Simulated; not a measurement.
Take the following structure.

```cif
data_structure
_symmetry_space_group_name_H-M 'I 4/m m m'
_symmetry_Int_Tables_number 139
_cell_length_a 3.0163
_cell_length_b 3.0163
_cell_length_c 3.2677
_cell_angle_alpha 90.000
_cell_angle_beta 90.000
_cell_angle_gamma 90.000
_cell_volume 29.73
loop_
_atom_site_label
_atom_site_type_symbol
_atom_site_symmetry_multiplicity
_atom_site_Wyckoff_symbol
_atom_site_fract_x
_atom_site_fract_y
_atom_site_fract_z
_atom_site_occupancy
Mo1 Mo 2 a 0.00000 0.00000 0.00000 1
```

### What does this file describe?

The element is molybdenum. The atoms follow space group I4/mmm (No. 139); the Bravais lattice is body-centred tetragonal. The cell holds two atoms. Counting atoms within bonding range gives coordination numbers of Mo 8. Not all metal-metal contacts are counted.

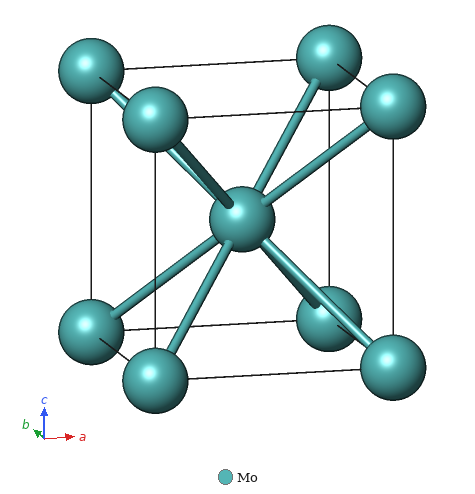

The image is a ball-and-stick drawing of a crystal, viewed slightly off an axis. The frame is the conventional unit cell; atoms at its boundary are shown with their periodic copies. Colours: molybdenum teal.

Provenance: a structure as deposited in the Crystallography Open Database. The cell was then strained or its atoms displaced on purpose. It was run through an electronic-structure code as a DFT input.

At this level of theory the run's own cell isn't at rest (compressed, at 10 GPa), so its distances can differ from those at equilibrium, the more so the softer the solid.

Time and hardware: the PBEsol single point behind this took 8.5 s of wall time on one thread of Arm Neoverse V1, with a peak memory of 0.4 GiB. Launch command: `dft run input.yaml --threads 1 --pin off --max-ram 2560MiB --backend cpu --events-out ev --progress --plain --runs-dir out`. The host was shared, so the time is rough. The program was a development build.
